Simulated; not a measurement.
# MgO: what the fields show

```yaml
crystal:
  lattice:
    - [5.63370, 0.00000, 0.00000]
    - [0.00000, 5.63370, 0.00000]
    - [0.00000, 0.00000, 5.63370]
  atoms:
    - { symbol: Mg, position: [0.25000, 0.00000, 0.50000] }
    - { symbol: Mg, position: [0.00000, 0.50000, 0.25000] }
    - { symbol: Mg, position: [0.50000, 0.75000, 0.00000] }
    - { symbol: Mg, position: [0.75000, 0.00000, 0.50000] }
    - { symbol: Mg, position: [0.00000, 0.50000, 0.75000] }
    - { symbol: Mg, position: [0.50000, 0.25000, 0.00000] }
    - { symbol: O, position: [0.25000, 0.50000, 0.00000] }
    - { symbol: O, position: [0.50000, 0.00000, 0.25000] }
    - { symbol: O, position: [0.00000, 0.75000, 0.50000] }
    - { symbol: O, position: [0.75000, 0.50000, 0.00000] }
    - { symbol: O, position: [0.50000, 0.00000, 0.75000] }
    - { symbol: O, position: [0.00000, 0.25000, 0.50000] }
```

Space group Pm-3n; a cell that goes back to a database of computed crystals (as listed there, or changed since), not necessarily the ambient phase; PAW files of the earlier set (soft_1).

Computed with an electronic-structure code, DFT PBE, scalar-relativistic, plane waves, PAW.

The density is the valence pseudo-density of a PAW calculation; it isn't the true density close to the nuclei.

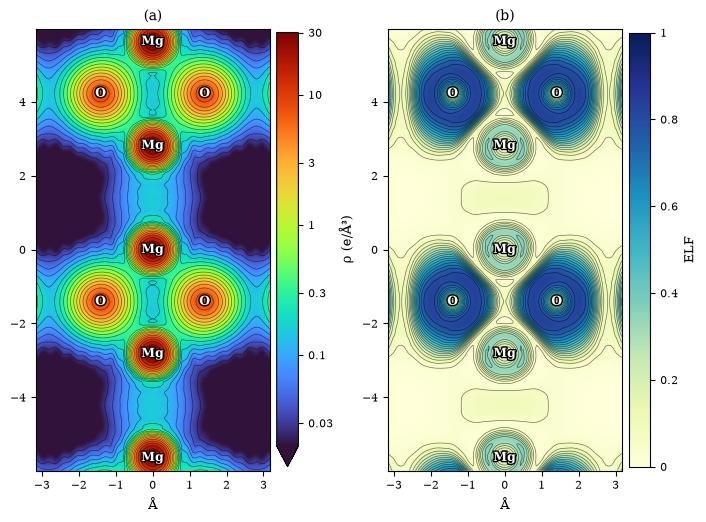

Figure 1. (a) valence pseudo-density; (b) ELF on the (001) plane of the conventional cell.

### Read the bonding off the picture.

The plane passes through Mg and O nuclei. Mg–O (1.99 Å): ρ at the midpoint is about 0.43 e/Å³; the ELF peaks at about 0.85 in the valence shell of O, 0.6 Å from its nucleus, and is about 0.35 at the midpoint (a closed-shell, largely ionic contact). Between the atoms the lowest density in this plane is 0.002 e/Å³.

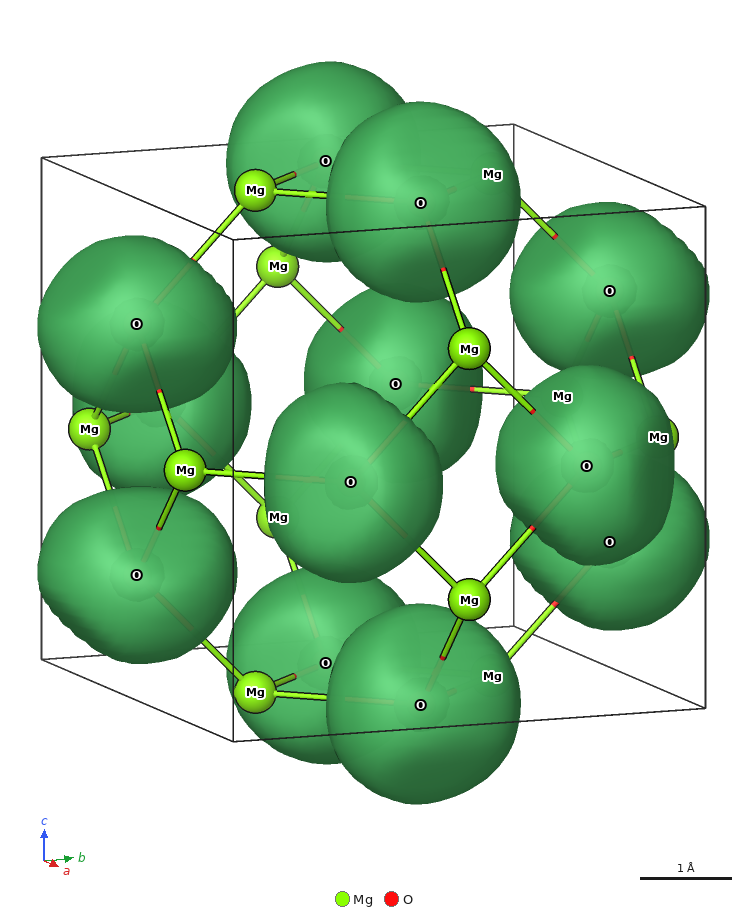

Figure 2. Isosurface of the electron localisation function at 0.6 (green), seen slightly off an axis. Core shells and regions of very low density are left out. Sticks mark near contacts.

### Identify the bonds, lone pairs and shells in this picture.

At this value the surface marks out six regions wrapped around O (the valence shell of each), counted in one cell of 12 atoms. Any copies at cell faces, edges or corners count once.

### Metal or insulator at this level of theory?

It is gapped, with a Kohn–Sham gap of 2.9 eV on the k-point mesh (the band edges may lie off the mesh, which would make the gap smaller).

Timing: a run of the PBE cell relaxation behind this (12 atoms in its input) needed 4.2 s of wall time on 4 threads of Intel Xeon 6975P-C (Granite Rapids), with a peak memory of 0.61 GiB. The command was `dft run input.yaml --threads 4 --pin off --max-ram 8192MiB --backend cpu --events-out ev --progress --plain --runs-dir out`. The host was shared, so the time is rough. The program was a development build.
